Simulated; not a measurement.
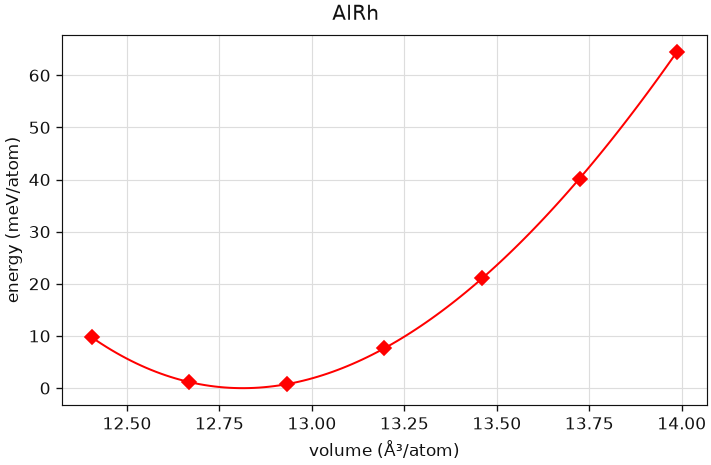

Plotted: energy against volume for AlRh, space group Pm-3m (No. 221).

The given structure:
```yaml
crystal:
  lattice:
    - [2.97732, 0.00000, 0.00000]
    - [0.00000, 2.97732, 0.00000]
    - [0.00000, 0.00000, 2.97732]
  atoms:
    - { symbol: Rh, position: [0.50000, 0.50000, 0.50000] }
    - { symbol: Al, position: [0.00000, 0.00000, 0.00000] }
```

Calculation: plane-wave DFT, no spin polarisation; energies at scaled volumes of the given cell, shape and fractions fixed, counted from the fit's minimum, third-order Birch-Murnaghan fit. Level: LDA.

```csv
setting,value
k mesh,9×9×9
occupations,Fermi–Dirac
smearing width,0.05 eV
potentials,built-in PAW
wave cutoff,420 eV
density cutoff,1680 eV
```

This calculation gives: equilibrium volume 12.81 Å³/atom and bulk modulus 226 GPa.

Now the level changes from LDA to r2SCAN. The second calculation uses wave cutoff 500.0 eV. Predict the effect.

The equilibrium volume rises from 12.81 to 13.20 Å³/atom (+3.0 %) and the bulk modulus falls from 226 to 215 GPa (−4.9 %).

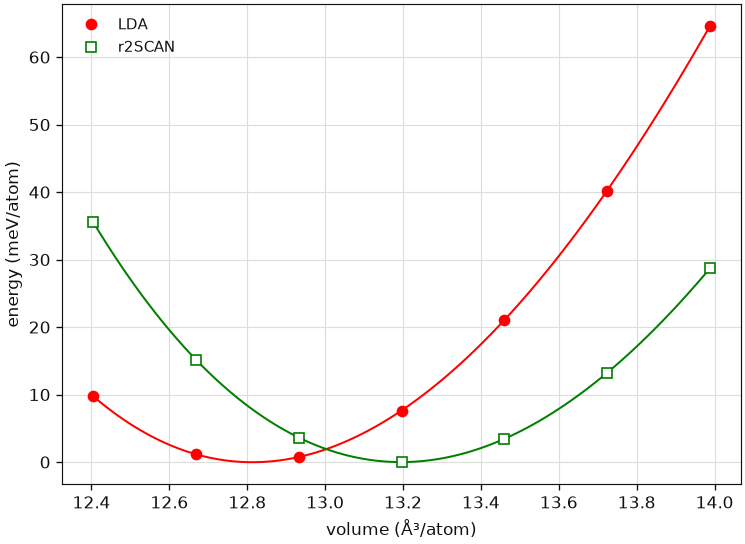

The two results together.

V0 and the bulk modulus come from third-order Birch–Murnaghan fits.

Wall times with 2 atoms in the input: r2SCAN single point (7 runs), 1.1 to 1.6 s each on 2 threads; LDA single point (7 runs), 0.98 to 1.7 s each on one thread; r2SCAN equation of state, 8.9 s on 2 threads; LDA equation of state, 9.2 s on one thread. They ran on AMD EPYC 7R43 (Zen 3) or Intel Xeon at 2.3 GHz. This isn't a like-for-like benchmark. The hosts were shared, so the times are rough. The program was a development build.
